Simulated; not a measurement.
System: Al.

The calculation's input:

```
crystal:
  lattice:
    - [-2.8221979689, 0.0, 0.0]
    - [-1.4110989845, -2.4440951356, 0.0]
    - [0.0, 0.0, 19.0241186883]
  atoms:
    - { symbol: Al, position: [1.0, 1.0, 0.7911455285] }
    - { symbol: Al, position: [1.0, 1.0, 0.3042867417] }
    - { symbol: Al, position: [0.3333333333, 0.3333333333, 0.9128602252] }
    - { symbol: Al, position: [0.3333333333, 0.3333333333, 0.4260014384] }
    - { symbol: Al, position: [1.0, 1.0, 0.0608573483] }
    - { symbol: Al, position: [1.0, 1.0, 0.5477161351] }
    - { symbol: Al, position: [0.6666666667, 0.6666666667, 0.182572045] }
    - { symbol: Al, position: [0.6666666667, 0.6666666667, 0.6694308318] }
basis:
  ecutwfc: 500
kpoints:
  mp_grid: { grid: [19, 19, 3] }
hamiltonian:
  xc: r2scan
scf:
  occupations: { method: gaussian, width: 0.15 }
output:
  forces: true
  stress: true
  eigenvalues: true
  write_density: true
  write_potential: true
  elf: true
  volumetric_format: npy
```

Run with:

```sh
dft run input.yaml --threads 2 --pin off --max-ram 5120MiB --backend cpu --events-out ev --progress --plain --runs-dir out
```

Below, planes, directions and counts refer to the conventional cell (a = 2.82 Å, b = 2.82 Å, c = 19.02 Å, α = 90.00°, β = 90.00°, γ = 120.00°).

Space group P3m1; a cell that goes back to a database of computed crystals (as listed there, or changed since), not necessarily the ambient phase; not relaxed (largest force 0.6 eV/Å).

Level of theory: DFT r2SCAN, scalar-relativistic, plane waves, PAW.

Predict the valence pseudo-density and electron localisation function between the atoms.

Al–Al (2.82 Å): ρ at the midpoint is about 0.21 e/Å³; the ELF peaks at about 0.70 between the atoms.

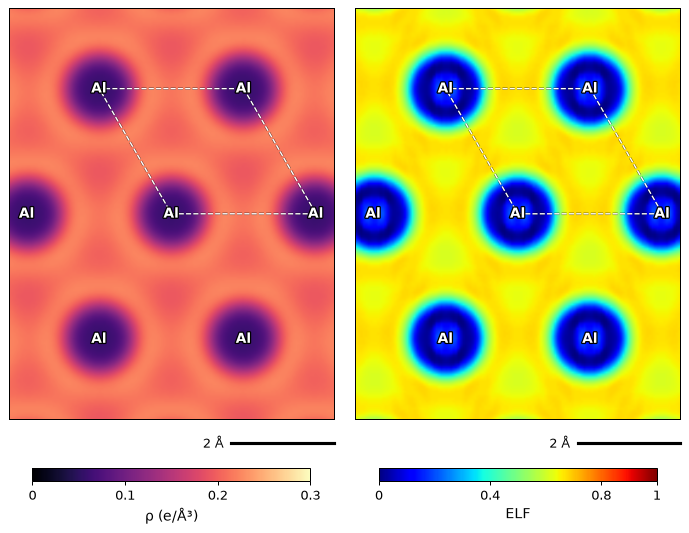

Computed valence pseudo-density and electron localisation function on the (001) plane of the conventional cell, in this order. 

The r2SCAN single point behind this (8 atoms in its input) took 28 s (wall time) on 2 threads of Intel Xeon Platinum 8259CL (Skylake/Cascade Lake), with a peak memory of 0.86 GiB. The host was shared, and the program was a development build.
